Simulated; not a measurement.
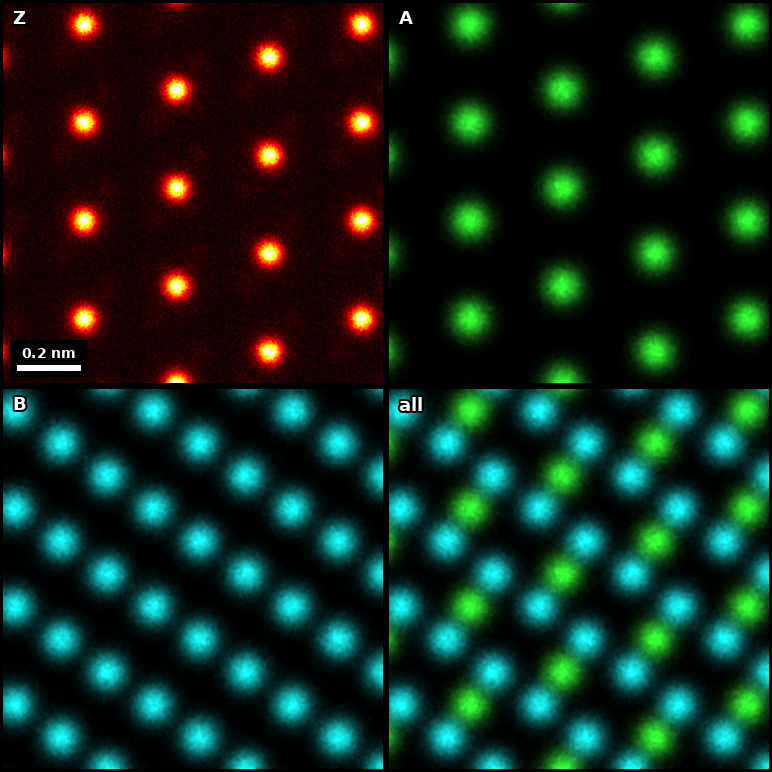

HfO2 (Fm-3m, No. 225) along [110]. Panel Z: Simulated incoherent Z contrast: every atom adds Z^1.6 spread by a probe of 0.59 Å full width; channelling and multiple scattering are left out. The probe carries 25 % of its weight in a tail 2.5 times as wide. Shot noise was added. The other panels are simulated element maps (the number of atoms of one element along the beam, blurred by 0.9 Å, with counting noise; each on its own scale, no channelling); the last overlays them. Atomic positions: a calculation's input that goes back to an entry of the Crystallography Open Database (an earlier step may have relaxed or displaced it).

```cif
data_structure
_symmetry_space_group_name_H-M 'Fm-3m'
_symmetry_Int_Tables_number 225
_cell_length_a 5.0584
_cell_length_b 5.0584
_cell_length_c 5.0584
_cell_angle_alpha 90.000
_cell_angle_beta 90.000
_cell_angle_gamma 90.000
_cell_volume 129.43
loop_
_atom_site_label
_atom_site_type_symbol
_atom_site_symmetry_multiplicity
_atom_site_Wyckoff_symbol
_atom_site_fract_x
_atom_site_fract_y
_atom_site_fract_z
_atom_site_occupancy
Hf1 Hf 4 a 0.00000 0.00000 0.00000 1
O1 O 8 c 0.25000 0.75000 0.75000 1
```

**Which element does each lettered map show?**

A: Hf, B: O. The projected cell (3.10 × 3.10 Å, 109°) holds 3 columns: 2 of O and 1 of Hf. No column is shared by two of the mapped elements.

Timing: the calculation behind this (3 atoms in its input) needed 48 s on one NVIDIA H100 GPU, with 2 threads of AMD EPYC 7R13 (Zen 3). The host was shared, so the time is rough. The program was a development build.
